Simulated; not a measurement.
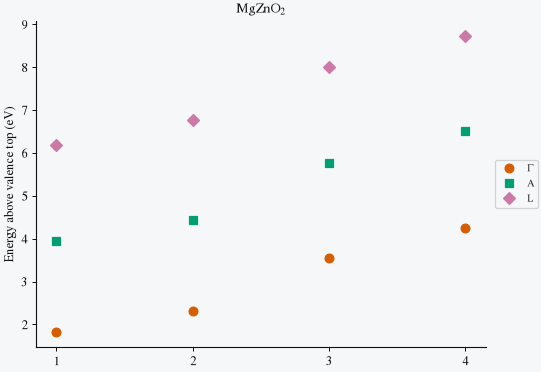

Lowest conduction level at each named k point, counted from the valence-band top at Γ, by several methods on one cell of MgZnO₂, space group P3m1, 4 atoms in the cell, relaxed with r2SCAN; a = 3.261 Å, c = 5.129 Å (hexagonal axes). All runs are without spin-orbit coupling and carry no moments. The names follow the standardised cell of this lattice; in reduced coordinates of the cell that was run, A is (0, 0, 0.5) and L is (0.5, 0, 0.5). The cell is at 5 GPa in PBE.

Which column is which method? They are PBE, r2SCAN, PBE0 and HSE06.

1 is PBE; 2 is r2SCAN; 3 is HSE06; 4 is PBE0.

| method | program | Γ (eV) | A (eV) | L (eV) |
| --- | --- | --- | --- | --- |
| PBE | unnamed code | 1.82 | 3.95 | 6.18 |
| r2SCAN | unnamed code | 2.31 | 4.44 | 6.76 |
| HSE06 | unnamed code | 3.54 | 5.77 | 8.00 |
| PBE0 | unnamed code | 4.24 | 6.51 | 8.74 |

Does PBE0 shift these levels rigidly from PBE?

The shifts are +2.42 eV at Γ, +2.56 eV at A and +2.56 eV at L, and at points that aren't plotted +2.71 eV (M), +2.45 eV (K) and +2.55 eV (H): over the named points that both runs hold, a spread of 0.29 eV on a mean of 2.54 eV, so one shift describes them only roughly.

Settings. PBE: built-in PAW set, 12×12×6 k mesh, 420 eV cutoff, Fermi-Dirac smearing of 0.02 eV. r2SCAN: built-in PAW set, 12×12×6 k mesh, 500 eV cutoff, fixed occupations. HSE06: built-in PAW set, 6×6×4 k mesh, 420 eV cutoff, fixed occupations. PBE0: built-in PAW set, 6×6×4 k mesh, 420 eV cutoff, fixed occupations.

These are four of the 6 methods that were run on this cell. The cell comes from a database of computed structures, and whether it is the stable form of this composition wasn't checked. r2SCAN, HSE06 and PBE0: the PAW data sets were made with another functional. LDA, GGA and most meta-GGA functionals understate gaps. The names follow the standardised cell of this lattice; in reduced coordinates of the cell that was run, M is (0.5, 0, 0), K is (0.333, 0.333, 0) and H is (0.333, 0.333, 0.5).

Wall-clock times with 4 atoms in the input: PBE single point, 3.3 s on 4 threads; r2SCAN single point, 7.5 s on 4 threads; HSE06 single point, 32 s on 4 threads; PBE0 single point, 50 s on 2 threads. They ran on Arm Neoverse V1 or Arm Neoverse V2. Launch command of the longest: `dft run input.yaml --threads 2 --pin off --max-ram 2211MiB --backend cpu --events-out ev --progress --plain --runs-dir out`. Each time covers all that its run computed. The hosts were shared, so the times are rough. The program was a development build.
